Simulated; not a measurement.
**Run report: TaN, single-point calculation**

The run: single-point calculation of TaN (R-3m, 2 atoms in the cell). Method and program: DFT PBE, scalar-relativistic, plane waves, PAW, PAW set soft_1, no spin polarisation.

The structure derives from an entry of the Crystallography Open Database.

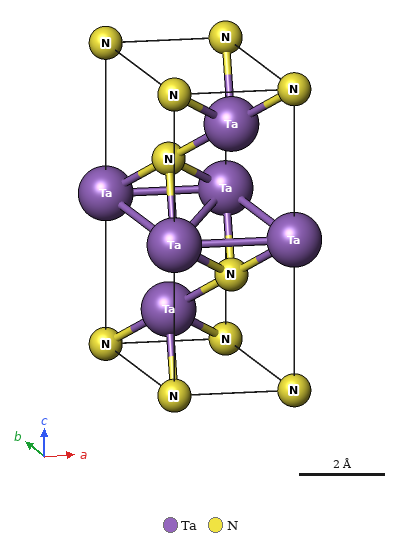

Figure 1. The input geometry (ball-and-stick view of the cell 3 times as large as that of the calculation, set on its symmetry axes, seen at an oblique angle).

Key numbers:

| quantity | value |
| --- | --- |
| outcome | converged |
| space group (tolerance 0.01 Å) | R-3m (166) |
| electrons treated | 18 |
| free energy | −10318.5886 eV |
| Fermi energy | 22.759 eV |
| gap on the k-point mesh | none (metallic) |
| pressure | 34.48 GPa |
| largest force (length of the vector) | under 0.001 eV/Å |
| hardware | 1 thread of Arm Neoverse N1, 98 GiB of memory available, shared host |
| wall time | 34 s |
| peak memory | 0.5 GiB |

Remarks:

Spin–orbit coupling is left out, which matters for Ta. The cell is under a pressure of 34 GPa at this level, so it is not at its volume of zero pressure.

The input:
```yaml
crystal:
  lattice:
    - [0.2689523142, 2.29013704, 2.29013704]
    - [2.29013704, 0.2689523142, 2.29013704]
    - [2.29013704, 2.29013704, 0.2689523142]
  atoms:
    - { symbol: Ta, position: [0.5, 0.5, 0.5] }
    - { symbol: "N", position: [0.0, 0.0, 0.0] }
basis:
  ecutwfc: 520.0
kpoints:
  mp_grid: { grid: [20, 20, 20] }
hamiltonian:
  xc: pbe
  pseudopotentials: { kind: paw, paw: { folder: soft_1 } }
scf:
  occupations: { method: gaussian, width: 0.15 }
output:
  forces: true
  stress: true
  eigenvalues: true
  write_density: true
  write_potential: true
  elf: true
  volumetric_format: npy
```

Launched with:
```bash
dft run input.yaml --threads 1 --pin off --max-ram 2048MiB --backend cpu --events-out ev --progress --plain --runs-dir out
```

Output:
```
Engine: dft, aarch64-unknown-linux-gnu
Pseudopotentials: kind: paw
Pseudopotential: Ta, paw, valence charge 13, recommended cutoff 420 eV (normal), [file]
Pseudopotential: N, paw, valence charge 5, recommended cutoff 420 eV (normal), [file]
Functional definition: PBE
  parameter kappa = 0.804
  parameter beta = 0.06672455060314922
  exchange = pbe_x(kappa = kappa, mu = beta*pi^2/3)
  correlation = pbe_c(beta = beta)
Crystal: 2 atoms, lattice volume = 19.810 Å³
Basis set: ecut = 520 eV, 527 PW (Γ), exchange–correlation on 50×50×50 points (8 copies of the dense FFT grid, shifted against one another)
Bands: 13, of which v1, the nominal top of the filled ones, is band 9 counted from 1 (8 counted from 0)
Symmetry: 12 space group operations
Space group: R-3m (ITA 166), of the structure as read, at distance tolerance 2.7e-5 Å
k-points: 781 of 8000
Non-local potential: Ta, projectors of the file, l = 0: 3, l = 1: 2, l = 2: 2, l = 3: 1
Non-local potential: N, projectors of the file, l = 0: 2, l = 1: 2, l = 2: 1
PAW form: soft (Blöchl's): semilocal exchange-correlation on the pseudo side does not see the compensation charge
PAW one-centre angular grid: Ta, 590 points (default); XC on 64 Gauss nodes
PAW one-centre angular grid: N, 110 points (default); XC on 64 Gauss nodes
Initial density: superposition of atomic densities (chi_scale 0.1, normalization cell, long waves kept (reshape's long-wave potential 0.00 eV rms))
Initial wavefunctions: pseudopotential atomic-orbital guess
Functional: x = pbe(κ = 0.804, μ = 0.2195149727645171), c = pbe(β = 0.06672455060314922)
SCF iter   1: F=—  HF=-10318.764846 eV  |F-HF|=—  |Δ(HF+E_count)|=         —  Δρ=6.34e-2  dr2=8.00e-1  ethr=3.10e-3  ⟨swp⟩=5.0  Hψ=50109  notcnv=0
preconditioner: auto → none  [metal: Δε(μ)=0.003 eV  Ē_g=11.959 eV  σ=0.150 eV  W_gap=0.01  n_scr=8 (ndim 8)  ℏωp=26.4 eV  f_vac=0.000  D(μ)=0.78/eV (n_scr^D=8)  sad-step TF]
SCF iter   2: F=—  HF=-10318.663384 eV  |F-HF|=—  |Δ(HF+E_count)|=   1.01e-1  Δρ=4.01e-2  dr2=3.33e-1  ethr=3.10e-3  ⟨swp⟩=1.6  Hψ=16956  notcnv=0  defer=15
SCF iter   3: F=—  HF=-10318.588594 eV  |F-HF|=—  |Δ(HF+E_count)|=   7.48e-2  Δρ=2.82e-3  dr2=6.74e-4  ethr=1.85e-3  ⟨swp⟩=2.0  Hψ=16512  notcnv=0  defer=16
SCF iter   4: F=—  HF=-10318.588615 eV  |F-HF|=—  |Δ(HF+E_count)|=   2.04e-5  Δρ=5.02e-4  dr2=4.44e-5  ethr=3.74e-6  ⟨swp⟩=2.5  Hψ=21276  notcnv=0  defer=16
SCF iter   5: F=—  HF=-10318.588608 eV  |F-HF|=—  |Δ(HF+E_count)|=   6.60e-6  Δρ=6.62e-5  dr2=1.82e-7  ethr=2.47e-7  ⟨swp⟩=2.0  Hψ=16363  notcnv=0  defer=16
SCF iter   6: F=-10318.588609 eV  HF=-10318.588609 eV  |F-HF|=1.80e-9  |Δ(HF+E_count)|=   3.17e-7  Δρ=6.68e-6  dr2=4.85e-9  ethr=5.56e-10  ⟨swp⟩=9.1  Hψ=69524  notcnv=0
SCF 1 converged in 6 iterations: F = -10318.588609 eV  dr2 = 4.85e-9
  greatest PAW one-centre occupation: 0.999 electrons in one spin orbital (limit 2), on the Ta atom at site 0 (counted from 0), in its partial waves of l = 0
```

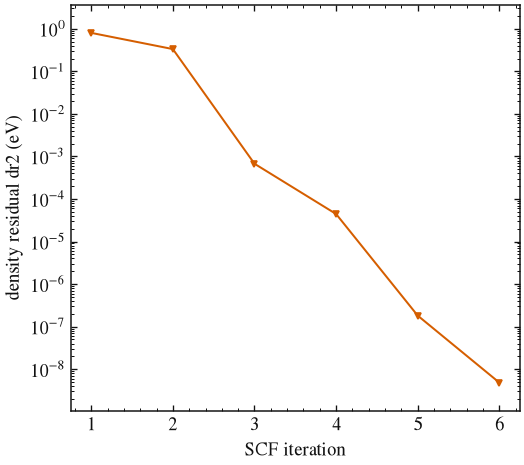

Figure 2. Convergence of the self-consistent field: density residual dr2 against the SCF iteration. The residual falls at every step.

```
SCF converged after 6 iterations
Free energy (F): -10318.588609 eV
Harris-Foulkes:  -10318.588609 eV  (|F-HF|=1.80e-9)
Internal energy: -10318.579369 eV  (E = F + TS)
E sigma→0 (E₀):  -10318.583989 eV
Entropy (-TS):   -0.009239 eV (-4.620 meV/atom)
Fermi energy:    22.759133 eV
--- Per-component energies (eV) ---
  E_band       = -18.319531
  E_kinetic    = 531.192647
  E_local      = -519.919444  (includes V_loc(G=0)·N_el)
  E_nonlocal   = 24.590222
  E_hartree    = 191.470131
  E_xc         = -383.809906
  E_vxc        = -313.232941  (∫ρ·V_xc dr)
  E_paw        = -8433.396638  (= ΣΔE_a)
  E_vpaw       = -123.890319  (= ΣTr[D̂ρ^β])
  E_aug_tail   = -0.000001  (compensation charges beyond the density's cutoff)
  E_ewald      = -1728.706380
  E_smearing   = -0.009239  (= −TS)
  E_closure    = -0.000000  (closes the sum)
  Σ components = -10318.588609   (vs F -10318.588609, Δ=0.00e0)
--- Forces (eV/Å), atoms counted from 1 ---
  atom   1  Ta     0.00000000    -0.00000000    -0.00000000
  atom   2  N     -0.00000000    -0.00000000    -0.00000000
  max |Σ_I F_I| component: 1.68e-29 eV/Å
--- Stress (GPa, compression-positive) ---
       34.483889      -6.912727      -6.912727
       -6.912727      34.483889      -6.912727
       -6.912727      -6.912727      34.483889
  P = ⅓ Tr σ = 34.4839 GPa (344.839 kbar)
--- Band table (eV; the first three rows and the last of 781) ---
  k-point 0: bands = ["-46.1553", "-12.6322", "-12.1350", "-12.1350", "3.9204", "18.6353", "18.7997", "19.9176", "19.9176", "21.5822", "21.5822", "24.0018", "24.0018"]
  k-point 1: bands = ["-46.1523", "-12.6319", "-12.1732", "-12.1414", "3.9934", "18.3016", "18.9758", "19.6315", "19.7073", "21.6569", "21.6780", "24.2580", "24.2737"]
  k-point 2: bands = ["-46.1438", "-12.6319", "-12.2817", "-12.1600", "4.2063", "17.7077", "18.6999", "19.2036", "19.4713", "21.7723", "21.9626", "24.9273", "24.9589"]
  k-point 780: bands = ["-46.1214", "-13.3765", "-12.1641", "-12.1641", "6.9383", "12.2611", "16.6271", "16.6271", "23.9886", "24.5015", "24.5015", "28.3614", "30.2255"]
```

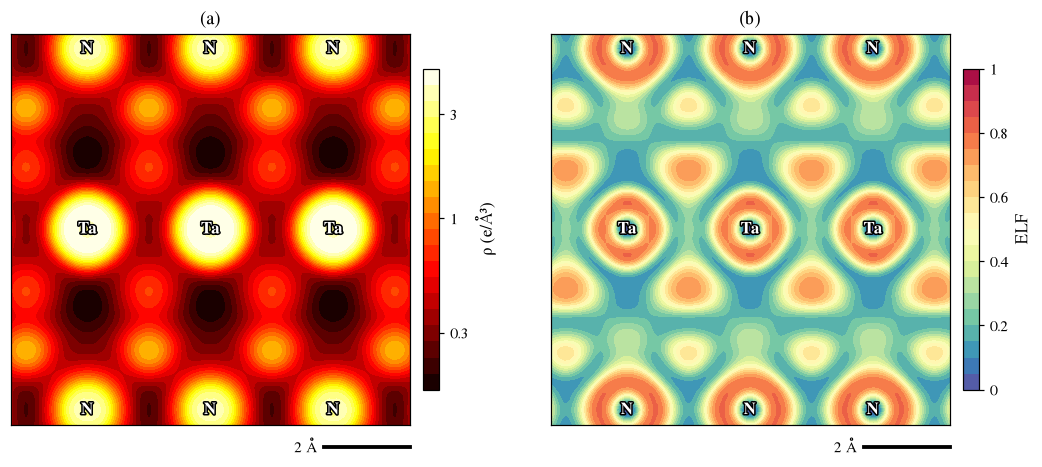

Figure 3. (a) valence charge density (pseudo); (b) ELF on the (010) plane of the conventional cell. The section cuts through Ta and N sites. Ta–Ta (2.86 Å): ρ at the midpoint is about 0.32 e/Å³; the ELF is about 0.25 at the midpoint (no shared electron pair). Away from the nuclei the density in this plane falls to 0.16 e/Å³ at its lowest. The strong features right at Ta lie inside the PAW spheres (semicore, d or f shells) and say nothing about bonding. The fields are those of the smooth PAW valence density.

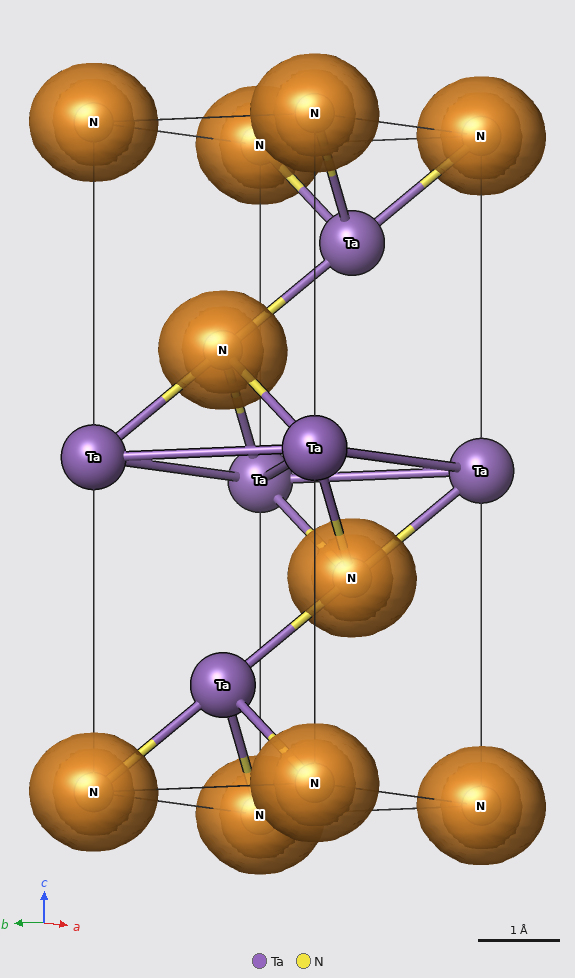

Figure 4. Isosurface of the ELF at 0.75 (orange), seen at an oblique angle. Only the valence region is drawn (cores and ρ < 0.01 e/Å³ removed). Sticks mark near contacts. The outline is the cell set on symmetry axes. Along the contacts the grid gives the following. Ta–N (2.16 Å): the ELF is about 0.15 at the midpoint (no shared pair; the contact is polar). Ta–Ta (2.86 Å): the ELF is about 0.25 at the midpoint (no localised pair between them).
